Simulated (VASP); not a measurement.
# A series of single points on TaN

System: TaN (P-6m2, 2 atoms in the cell).
Method: Kohn-Sham DFT of a periodic cell, PBEsol, VASP PAW PBE potentials, recommended, no spin polarisation (VASP 6.6.1).

The 7 runs differ only in the geometry, by an even scaling of the cell at fixed fractional positions. The structure derives from an entry of the Crystallography Open Database.

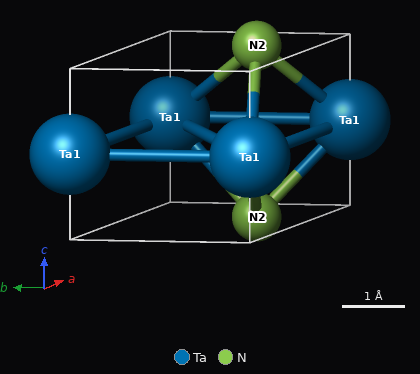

Figure 1. The structure of run 4 (ball-and-stick view of the cell of the calculation, seen at an oblique angle; atoms are numbered from 1 in the order of the input).

## INCAR of run 4
```
ALGO     = Normal         # electronic algorithm
EDIFF    = 1E-7           # SCF threshold, eV
ENCUT    = 520            # plane-wave cutoff, eV
GGA      = PS             # functional
ISIF     = 2              # what is computed and relaxed
ISMEAR   = -1             # smearing method
LASPH    = True           # aspherical terms in the spheres
LCHARG   = False          # write CHGCAR
LREAL    = False          # projectors in reciprocal space
LWAVE    = False          # write WAVECAR
NBANDS   = 15             # bands
NELM     = 80             # most SCF steps
PREC     = Accurate       # precision mode
SIGMA    = 0.05           # smearing width, eV
```

## KPOINTS of run 4
```
k-points
0
Gamma
  10 10 9
```

## POSCAR of run 4
```
TaN
1.0
    2.9380000000      0.0000000000      0.0000000000
   -1.4690000000      2.5443826363      0.0000000000
    0.0000000000      0.0000000000      2.8830000000
Ta N
1 1
Direct
    0.0000000000      0.0000000000      0.5000000000
    0.6666666667      0.3333333333      0.0000000000
```

Command:
```bash
cat potpaw_PBE.64/Ta_pv/POTCAR potpaw_PBE.64/N/POTCAR > POTCAR
mpirun -np 1 vasp_std > vasp.out
```

Run 6 differs from it as follows:
```diff
-    2.9380000000      0.0000000000      0.0000000000
-   -1.4690000000      2.5443826363      0.0000000000
-    0.0000000000      0.0000000000      2.8830000000
+    2.9766623284      0.0000000000      0.0000000000
+   -1.4883311642      2.5778651949      0.0000000000
+    0.0000000000      0.0000000000      2.9209385612
```

## Results, with one run withheld

| run | volume per atom (Å³) | free energy per atom, from the lowest run given (meV) | pressure (GPa) |
| --- | --- | --- | --- |
| 1 | 10.129 | 31.50 | 20.52 |
| 2 | 10.345 | 9.95 | 11.41 |
| 3 | 10.560 | 0.00 | 3.24 |
| 4 | 10.776 | 0.47 | −4.09 |
| 5 | 10.991 | 10.30 | −10.66 |
| 6 | 11.207 | ? | ? |
| 7 | 11.422 | 54.23 | −21.85 |

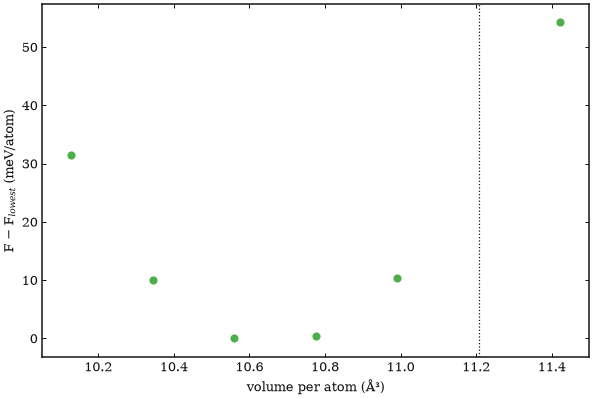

Figure 2. Free energy per atom of the runs given; the dotted line marks run 6.

What should run 6 give?

A cubic polynomial in V^(−2/3) (the Birch–Murnaghan form), fitted to the 6 runs given, misses them by at most 0.02 meV per atom. With x = V^(−2/3) − 0.20607 Å⁻², it reads F = −0.88328 − 547.49 x + 6.3857e+05 x² + 4.9559e+05 x³ (meV per atom). At run 6 it gives 28.54 meV per atom, and the run itself gives 28.50. The slope of the fit gives a pressure −dF/dV of −16.45 GPa there, and the run prints −16.56 GPa. The two needn't agree exactly: the fit is approximate, and the printed stress carries an error of its own. The fit has its minimum at 10.657 Å³ per atom, where V d²F/dV² gives 364 GPa. Cell shape and fractional positions are held, so this is the stiffness under even scaling; the relaxed bulk modulus wasn't computed.

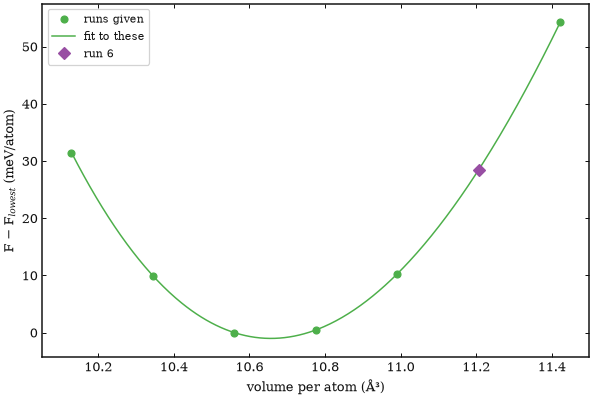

Figure 3. The fit and the withheld run.

## OSZICAR and lines of OUTCAR (run 6)
```
N       E                     dE             d eps       ncg     rms          rms(c)
DAV:   1     0.926654613313E+02    0.92665E+02   -0.87739E+03  2100   0.111E+03
DAV:   2    -0.230737233273E+02   -0.11574E+03   -0.10949E+03  2548   0.303E+02
DAV:   3    -0.261115375369E+02   -0.30378E+01   -0.30247E+01  2296   0.478E+01
DAV:   4    -0.261246839585E+02   -0.13146E-01   -0.13143E-01  2849   0.340E+00
DAV:   5    -0.261247626654E+02   -0.78707E-04   -0.78703E-04  2338   0.250E-01    0.220E+01
DAV:   6    -0.238813960162E+02    0.22434E+01   -0.35940E+00  2724   0.224E+01    0.930E+00
DAV:   7    -0.237862052845E+02    0.95191E-01   -0.50865E-01  2422   0.587E+00    0.643E+00
DAV:   8    -0.237544963484E+02    0.31709E-01   -0.18355E-01  2569   0.355E+00    0.136E+00
DAV:   9    -0.237475340676E+02    0.69623E-02   -0.16212E-02  2310   0.103E+00    0.209E-01
DAV:  10    -0.237474284775E+02    0.10559E-03   -0.97087E-04  2618   0.363E-01    0.885E-02
DAV:  11    -0.237473718883E+02    0.56589E-04   -0.69103E-05  2373   0.908E-02    0.130E-02
DAV:  12    -0.237473720698E+02   -0.18145E-06   -0.90898E-06  2352   0.259E-02    0.348E-03
DAV:  13    -0.237473720863E+02   -0.16486E-07   -0.32887E-08  1792   0.181E-03
   1 F= -.23747372E+02 E0= -.23747188E+02  d E =-.368890E-03
[... from OUTCAR:]
  free energy    TOTEN  =       -23.74737209 eV
  energy without entropy =      -23.74700320  energy(sigma->0) =      -23.74718764
 E-fermi :   7.7311     XC(G=0): -13.2923     alpha+bet :-14.5634
  free  energy   TOTEN  =       -23.7473720863 eV
  energy  without entropy=      -23.7470031958  energy(sigma->0) =      -23.74718764
```

Notes: Spin–orbit coupling is left out, which matters for Ta.

Wall time of the runs with 2 atoms in the input: PBEsol single point, 12 s; PBEsol equation of state (5 runs), 13 s each. They ran on one MPI rank of Intel Xeon Platinum 8259CL (Skylake/Cascade Lake). This isn't a like-for-like benchmark. The hosts were shared, so the times are rough.
